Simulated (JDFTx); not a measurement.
**Run report: MoS2, band-structure run**

System: MoS2 (P6₃/mmc, 6 atoms in the cell).
Method: Kohn-Sham DFT of a periodic cell, LDA, PseudoDojo-SR-LDA-0.4.1-standard, no spin polarisation (JDFTx 1.7.0 (patched build)).

The structure derives from an entry of the Crystallography Open Database.

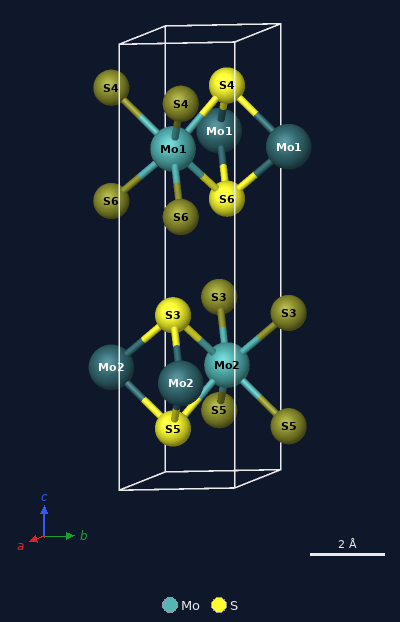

**Figure 1.** The structure (ball-and-stick view of the cell of the calculation, seen slightly off an axis; neighbours outside the cell are drawn fainter; atoms are numbered from 1 in the order of the input). An atom can appear more than once, as a periodic image. Near neighbours in the periodic cell (some may lie outside the picture): Mo has 6 S at 2.41 Å; S has 3 Mo at 2.41 Å.

### Input
```
lattice Hexagonal 5.9885420889 23.2889847599
coords-type Lattice
ion Mo     0.6666666667     0.3333333333     0.7500000000 1
ion Mo     0.3333333333     0.6666666667     0.2500000000 1
ion S      0.6666666667     0.3333333333     0.3770000000 1
ion S      0.3333333333     0.6666666667     0.8770000000 1
ion S      0.6666666667     0.3333333333     0.1230000000 1
ion S      0.3333333333     0.6666666667     0.6230000000 1

ion-species pseudo/Mo.upf
ion-species pseudo/S.upf
elec-cutoff 40 320
elec-ex-corr lda-PW
elec-smearing Fermi 0.0018374661
elec-n-bands 34
electronic-minimize nIterations 30 energyDiffThreshold 1e-06
davidson-band-ratio 1.3
forces-output-coords Cartesian
include path.kpoints
symmetries none
fix-electron-density run.$VAR

dump-name bands.$VAR
dump End Ecomponents EigStats BandEigs Kpoints Forces
```

### File path.kpoints
```
kpoint +0.0000000000 +0.0000000000 +0.0000000000 0.020000000000
kpoint +0.0714285714 +0.0000000000 +0.0000000000 0.020000000000
kpoint +0.1428571429 +0.0000000000 +0.0000000000 0.020000000000
kpoint +0.2142857143 +0.0000000000 +0.0000000000 0.020000000000
kpoint +0.2857142857 +0.0000000000 +0.0000000000 0.020000000000
kpoint +0.3571428571 +0.0000000000 +0.0000000000 0.020000000000
kpoint +0.4285714286 +0.0000000000 +0.0000000000 0.020000000000
kpoint +0.5000000000 +0.0000000000 +0.0000000000 0.020000000000
kpoint +0.4583333333 +0.0833333333 +0.0000000000 0.020000000000
kpoint +0.4166666667 +0.1666666667 +0.0000000000 0.020000000000
kpoint +0.3750000000 +0.2500000000 +0.0000000000 0.020000000000
kpoint +0.3333333333 +0.3333333333 +0.0000000000 0.020000000000
kpoint +0.2962962963 +0.2962962963 +0.0000000000 0.020000000000
kpoint +0.2592592593 +0.2592592593 +0.0000000000 0.020000000000
kpoint +0.2222222222 +0.2222222222 +0.0000000000 0.020000000000
kpoint +0.1851851852 +0.1851851852 +0.0000000000 0.020000000000
kpoint +0.1481481481 +0.1481481481 +0.0000000000 0.020000000000
kpoint +0.1111111111 +0.1111111111 +0.0000000000 0.020000000000
kpoint +0.0740740741 +0.0740740741 +0.0000000000 0.020000000000
kpoint +0.0370370370 +0.0370370370 +0.0000000000 0.020000000000
kpoint +0.0000000000 +0.0000000000 +0.0000000000 0.020000000000
kpoint +0.0000000000 +0.0000000000 +0.5000000000 0.020000000000
kpoint +0.0625000000 +0.0000000000 +0.5000000000 0.020000000000
kpoint +0.1250000000 +0.0000000000 +0.5000000000 0.020000000000
kpoint +0.1875000000 +0.0000000000 +0.5000000000 0.020000000000
kpoint +0.2500000000 +0.0000000000 +0.5000000000 0.020000000000
kpoint +0.3125000000 +0.0000000000 +0.5000000000 0.020000000000
kpoint +0.3750000000 +0.0000000000 +0.5000000000 0.020000000000
kpoint +0.4375000000 +0.0000000000 +0.5000000000 0.020000000000
kpoint +0.5000000000 +0.0000000000 +0.5000000000 0.020000000000
kpoint +0.4666666667 +0.0666666667 +0.5000000000 0.020000000000
kpoint +0.4333333333 +0.1333333333 +0.5000000000 0.020000000000
kpoint +0.4000000000 +0.2000000000 +0.5000000000 0.020000000000
kpoint +0.3666666667 +0.2666666667 +0.5000000000 0.020000000000
kpoint +0.3333333333 +0.3333333333 +0.5000000000 0.020000000000
kpoint +0.3030303030 +0.3030303030 +0.5000000000 0.020000000000
kpoint +0.2727272727 +0.2727272727 +0.5000000000 0.020000000000
kpoint +0.2424242424 +0.2424242424 +0.5000000000 0.020000000000
kpoint +0.2121212121 +0.2121212121 +0.5000000000 0.020000000000
kpoint +0.1818181818 +0.1818181818 +0.5000000000 0.020000000000
kpoint +0.1515151515 +0.1515151515 +0.5000000000 0.020000000000
kpoint +0.1212121212 +0.1212121212 +0.5000000000 0.020000000000
kpoint +0.0909090909 +0.0909090909 +0.5000000000 0.020000000000
kpoint +0.0606060606 +0.0606060606 +0.5000000000 0.020000000000
kpoint +0.0303030303 +0.0303030303 +0.5000000000 0.020000000000
kpoint +0.0000000000 +0.0000000000 +0.5000000000 0.020000000000
kpoint +0.5000000000 +0.0000000000 +0.5000000000 0.020000000000
kpoint +0.5000000000 +0.0000000000 +0.0000000000 0.020000000000
kpoint +0.3333333333 +0.3333333333 +0.0000000000 0.020000000000
kpoint +0.3333333333 +0.3333333333 +0.5000000000 0.020000000000
```

Command:
```bash
jdftx -c 1 -i bands.in -o bands.out
```

### Output
```
*************** JDFTx 1.7.0 (patched build) ***************

Input parsed successfully to the following command list (including defaults):
[... the input with its defaults ...]

---------- Initializing the Grid ----------
R =
[      5.98854     -2.99427            0  ]
[            0      5.18623            0  ]
[            0            0       23.289  ]
unit cell volume = 723.308
G =
[     1.0492   0.605757         -0  ]
[          0    1.21151          0  ]
[          0         -0   0.269792  ]
Minimum fftbox size, Smin = [  52  52  188  ]
Chosen fftbox size, S = [  54  54  192  ]

---------- Initializing tighter grid for wavefunction operations ----------
R =
[      5.98854     -2.99427            0  ]
[            0      5.18623            0  ]
[            0            0       23.289  ]
unit cell volume = 723.308
G =
[     1.0492   0.605757         -0  ]
[          0    1.21151          0  ]
[          0         -0   0.269792  ]
Minimum fftbox size, Smin = [  36  36  136  ]
Chosen fftbox size, S = [  36  36  140  ]

---------- Exchange Correlation functional ----------
Initalized Slater LDA exchange.
Initalized Perdew-Wang LDA correlation.

---------- Setting up pseudopotentials ----------
Width of ionic core gaussian charges (only for fluid interactions / plotting) set to 0

Reading pseudopotential file 'pseudo/Mo.upf':
  'Mo' pseudopotential, 'SLA  PW   NOGX NOGC' functional
  Generated using ONCVPSP code by D. R. Hamann
  14 valence electrons, 4 orbitals, 6 projectors, 1001 radial grid points, with lMax = 2
    4S    l: 0   occupation:  2.0   eigenvalue: -2.367563
    4P    l: 1   occupation:  6.0   eigenvalue: -1.418151
    4D    l: 2   occupation:  5.0   eigenvalue: -0.144524
    5S    l: 0   occupation:  1.0   eigenvalue: -0.158831
  Core radius for overlap checks: 1.35 bohrs.

Reading pseudopotential file 'pseudo/S.upf':
  'S' pseudopotential, 'SLA  PW   NOGX NOGC' functional
  Generated using ONCVPSP code by D. R. Hamann
  6 valence electrons, 2 orbitals, 6 projectors, 1001 radial grid points, with lMax = 2
    3S    l: 0   occupation:  2.0   eigenvalue: -0.635064
    3P    l: 1   occupation:  4.0   eigenvalue: -0.261175
  Core radius for overlap checks: 1.67 bohrs.

Initialized 2 species with 6 total atoms.

Folded 50 k-points by 1x1x1 to 50 k-points.

---------- Setting up k-points, bands, fillings ----------
No reducable k-points.
Computing the number of bands and number of electrons
Calculating initial fillings.
nElectrons:  52.000000   nBands: 34   nStates: 50

----- Setting up reduced wavefunction bases (one per k-point) -----
average nbasis = 8745.360 , ideal nbasis = 8739.919

---------- Setting up ewald sum ----------
Optimum gaussian width for ewald sums = 2.656599 bohr.
Real space sum over 1183 unit cells with max indices [  6  6  3  ]
Reciprocal space sum over 3751 terms with max indices [  5  5  15  ]

---------- Allocating electronic variables ----------
Reading n from file 'run.n' ... done
Initializing wave functions:  linear combination of atomic orbitals

----------- Band structure minimization -------------
Minimization will be done independently for each quantum number.

---- Minimization of quantum number:     0  [ +0.0000000 +0.0000000 +0.0000000 ]  0.040000000 ----
BandDavidson: Iter:   0  Eband: -0.062066728907954
BandDavidson: Iter:   1  Eband: -0.069383595670123  dEband: -7.316867e-03
BandDavidson: Iter:   2  Eband: -0.070631689745922  dEband: -1.248094e-03
BandDavidson: Iter:   3  Eband: -0.070950534750741  dEband: -3.188450e-04
[... 735 lines of inner loops ...]
BandDavidson: Iter:  10  Eband: -0.081342639129418  dEband: -1.670899e-06
BandDavidson: Iter:  11  Eband: -0.081343480316058  dEband: -8.411866e-07
BandDavidson: Converged (dEband<1.000000e-06)
	FillingsUpdate:  mu: +0.411099743  nElectrons: 52.000000

Dumping 'bands.eigStats' ...
	eMin: -1.859881 at state 21 ( [ +0.000000 +0.000000 +0.500000 ] spin 0 )
	HOMO: +0.395826 at state 20 ( [ +0.000000 +0.000000 +0.000000 ] spin 0 )
	mu  : +0.411100
	LUMO: +0.425451 at state 15 ( [ +0.185185 +0.185185 +0.000000 ] spin 0 )
	eMax: +0.554725 at state 13 ( [ +0.259259 +0.259259 +0.000000 ] spin 0 )
	HOMO-LUMO gap: +0.029625
	Optical gap  : +0.060897 at state 11 ( [ +0.333333 +0.333333 +0.000000 ] spin 0 )
Done!
```

### Results in brief

| quantity | value |
| --- | --- |
| outcome | converged |
| space group (tolerance 0.01 Å) | P6₃/mmc (194) |
| electrons treated | 52 |
| gap on the band path | 0.81 eV |
| hardware | 1 thread of Intel Xeon (Sapphire Rapids), 32 GiB of memory available, shared host |
| wall time | 2.9 min |
| peak memory | 0.37 GiB |

### Remarks

Points of doubt noted for this run: coarse mesh. The k-point mesh may be coarse for a cell of this size, so the results may not be converged.
